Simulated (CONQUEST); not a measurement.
# Single-point calculation at one volume of an equation of state of C

The run: single-point calculation at one volume of an equation of state of C (P6₃/mmc, 8 atoms in the cell). Method and program: Kohn-Sham DFT of a periodic cell, PBE, PseudoDojo NC PBE, no spin polarisation (CONQUEST 1.3).

The structure derives from an entry of the Crystallography Open Database. It belongs to a series of runs on one base structure; here: volume scaled by 0.94.

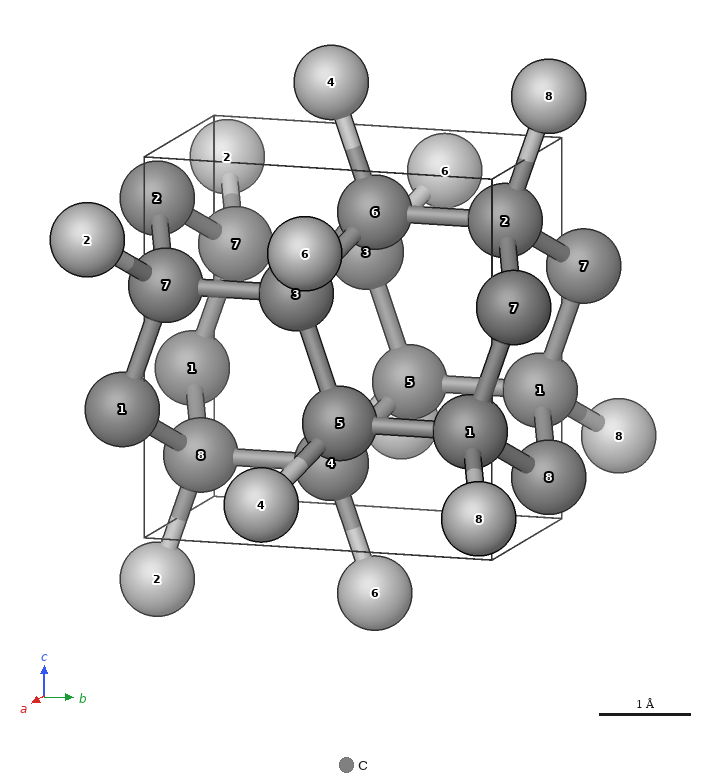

*The input geometry (ball-and-stick view of the cell of the calculation, seen slightly off an axis; neighbours outside the cell are drawn fainter; atoms are numbered from 1 in the order of the input).*

Input:
```
IO.Title C
IO.Coordinates coords.dat
IO.FractionalAtomicCoords T
IO.Iprint 2
IO.Iprint_init 1
General.NumberOfSpecies 1
General.PseudopotentialType hamann
AtomMove.TypeOfRun static
AtomMove.FullStress T
Grid.PointsAlongX 24
Grid.PointsAlongY 40
Grid.PointsAlongZ 48
DM.SolutionMethod diagon
Diag.MPMesh T
Diag.GammaCentred T
Diag.MPMeshX 7
Diag.MPMeshY 4
Diag.MPMeshZ 4
Diag.kT 0.00183747
minE.SCTolerance 1e-6
SC.MaxIters 100
IO.AtomChargeOutput T
%block ChemicalSpeciesLabel
1 12.010 C
%endblock
```

Run on 1 thread of Intel Xeon @ 2.50GHz (Skylake/Cascade Lake), 16 GiB of memory available, shared host.

Run as:
```bash
Conquest
```

Log:
```
Simulation cell dimensions:     4.6688 a0 x     7.6241 a0 x     8.0866 a0

      Atomic coordinates (a0)
         Atom         X         Y         Z  Species
            1    0.0000    7.1476    2.6955        1
            2    2.3344    7.1476    6.7388        1
            3    0.0000    3.3356    5.3910        1
            4    2.3344    3.3356    1.3478        1
            5    0.0000    4.2886    2.6955        1
            6    2.3344    4.2886    6.7388        1
            7    0.0000    0.4765    5.3910        1
            8    2.3344    0.4765    1.3478        1

         Monkhorst-Pack mesh:   7 x   4 x   4 gamma-centred
        This calculation includes non-local pseudopotentials,
         with a maximum core radius of      6.24713685

    Job title: C
    Job to be run: static calculation

    Ground state search:
      Support functions represented with PAO basis
      1:1 PAO to SF mapping
      Non-spin-polarised electrons
      Solving for the K matrix using diagonalisation
      Using Fermi-Dirac smearing

    Integration grid size:     24 x   40 x   48

    Integration grid spacing:  0.195 a0 x 0.191 a0 x 0.168 a0

    Number of species:  1
    --------------------------------------------------------
    |   #  mass (au)  Charge (e)  SF Rad (a0)  NSF  Label  |
    --------------------------------------------------------
    |   1     12.010       4.000        6.614   13  C      |
    --------------------------------------------------------
          SCF tolerance:                 0.00000100
          SCF iterations:               100

    The functional used will be GGA PBE96

           radial cut-off to be used is taken to be max PAO cut-off radius for this species:    6.247137

           greatest ang. mom. for making density from PAOs:  2
    Minimum blocs/proc is      720. Maximum blocs/proc is      720
    set_atom_dens: In set_atomic_density, electrons :      32.000000000000
 matrix_size & matrix_size_padH =          104         104

    Screened ion int: energy:     -29.239214898228 Ha

    new_SC_potl: Starting.  Tolerance:  0.10000E-05

    PulayMixSC: Starting Pulay mixing, A_up =  0.500 A_dn =  0.500
    PulayMixSC: Spin non-polarised calculation.
          Harris-Foulkes Energy            :       -48.176780094341481 Ha
          (TS=0 as O(N) or entropic contribution is negligible)
          DFT Total Energy                 :       -48.069443625681572 Ha
          Total number of electrons        :        32.000000000000050
    PulayMixSC: Pulay iteration     1 residual:              0.78190E-02
          Harris-Foulkes Energy            :       -48.099603451393115 Ha
          (TS=0 as O(N) or entropic contribution is negligible)
          DFT Total Energy                 :       -48.086004473470886 Ha
          Total number of electrons        :        31.999994684337214
    PulayMixSC: Pulay iteration     2 residual:              0.32299E-02
          Harris-Foulkes Energy            :       -48.088450114230568 Ha
          (TS=0 as O(N) or entropic contribution is negligible)
          DFT Total Energy                 :       -48.088459142890777 Ha
          Total number of electrons        :        31.999985527062826
    PulayMixSC: Pulay iteration     3 residual:              0.30529E-03
          Harris-Foulkes Energy            :       -48.088464433333549 Ha
          (TS=0 as O(N) or entropic contribution is negligible)
          DFT Total Energy                 :       -48.088462155416622 Ha
          Total number of electrons        :        31.999980745517878
    PulayMixSC: Pulay iteration     4 residual:              0.34094E-04
          Harris-Foulkes Energy            :       -48.088462612252862 Ha
          (TS=0 as O(N) or entropic contribution is negligible)
          DFT Total Energy                 :       -48.088462550968515 Ha
          Total number of electrons        :        31.999980449585848
    PulayMixSC: Pulay iteration     5 residual:              0.55033E-05
          Harris-Foulkes Energy            :       -48.088462565906312 Ha
          (TS=0 as O(N) or entropic contribution is negligible)
          DFT Total Energy                 :       -48.088462561794017 Ha
          Total number of electrons        :        31.999980470587033
    PulayMixSC: Pulay iteration     6 residual:              0.12323E-05
          Harris-Foulkes Energy            :       -48.088462562447958 Ha
          (TS=0 as O(N) or entropic contribution is negligible)
          DFT Total Energy                 :       -48.088462562531461 Ha
          Total number of electrons        :        31.999980479016994
    PulayMixSC: Pulay iteration     7 residual:              0.30547E-06
    PulayMixSC: Reached SCF tolerance of  0.30547E-06 after      7 iterations
      | Number of electrons      =        31.999980
      |* band energy as 2Tr[K.H] =       -19.298139087778790 Ha
      |  screened ion-ion energy =       -29.239214898228305 Ha
      |  Ha correction           =        -1.334536679426933 Ha
      |  XC correction           =         1.783442757217627 Ha
      |* Harris-Foulkes energy   =       -48.088462562447958 Ha
      |* DFT total energy        =       -48.088462562531461 Ha
      |  estimated accuracy      =         0.000000000083503 Ha

    force: Forces on atoms (Ha/a0)
    force:  Atom   X              Y              Z
    force:     1  -0.0000000000  -0.0009419556   0.0000455103
    force:     2   0.0000000000  -0.0009419556   0.0000455103
    force:     3   0.0000000000  -0.0009419556  -0.0000455103
    force:     4   0.0000000000  -0.0009419556  -0.0000455103
    force:     5  -0.0000000000   0.0009419556   0.0000455103
    force:     6  -0.0000000000   0.0009419556   0.0000455103
    force:     7  -0.0000000000   0.0009419556  -0.0000455103
    force:     8  -0.0000000000   0.0009419556  -0.0000455103

    force: Maximum force :        0.00094196(Ha/a0) on atom         5 in y direction
    force: Force Residual:        0.00094305 Ha/a0
    force: Total stress:        -30.48079830     0.00000000     0.00000000 GPa
                             0.00000000   -60.26446927     0.00000000
                             0.00000000     0.00000000   -30.42139761
    force: Average pressure:     40.38888839 GPa

    force: Finished force
    get_E_and_F: Change in energy during last step of electronic optimisation:  0.34584E-08

    BIBLIOGRAPHY: Please consider citing the following references in the conquest.bib file

    CONQUEST:         Bowler2002pt, Miyazaki2004, Nakata2020
    Basis:            Bowler2019
    DM:               Bowler:2006xr
    Pseudopotentials: Hamann2013, Bowler2019
    XC functional:    Perdew1996
```

File coords.dat:
```
    4.6687840555     0.0000000000     0.0000000000
    0.0000000000     7.6241441700     0.0000000000
    0.0000000000     0.0000000000     8.0865711942
8
  0.0000000000   0.9375000000   0.3333333330 1 T T T
  0.5000000000   0.9375000000   0.8333333330 1 T T T
  0.0000000000   0.4375000000   0.6666666670 1 T T T
  0.5000000000   0.4375000000   0.1666666670 1 T T T
  0.0000000000   0.5625000000   0.3333333330 1 T T T
  0.5000000000   0.5625000000   0.8333333330 1 T T T
  0.0000000000   0.0625000000   0.6666666670 1 T T T
  0.5000000000   0.0625000000   0.1666666670 1 T T T
```

Key numbers:

| quantity | value |
| --- | --- |
| outcome | converged |
| space group (tolerance 0.01 Å) | P6₃/mmc (194) |
| electrons treated | 32 |
| free energy | −1308.5537 eV |
| Fermi energy | −4.014 eV |
| gap on the k-point mesh | 3.43 eV |
| pressure | 40.39 GPa |
| largest force (length of the vector) | 0.048 eV/Å |
| wall time | 2.3 min |
| peak memory | 0.88 GiB |
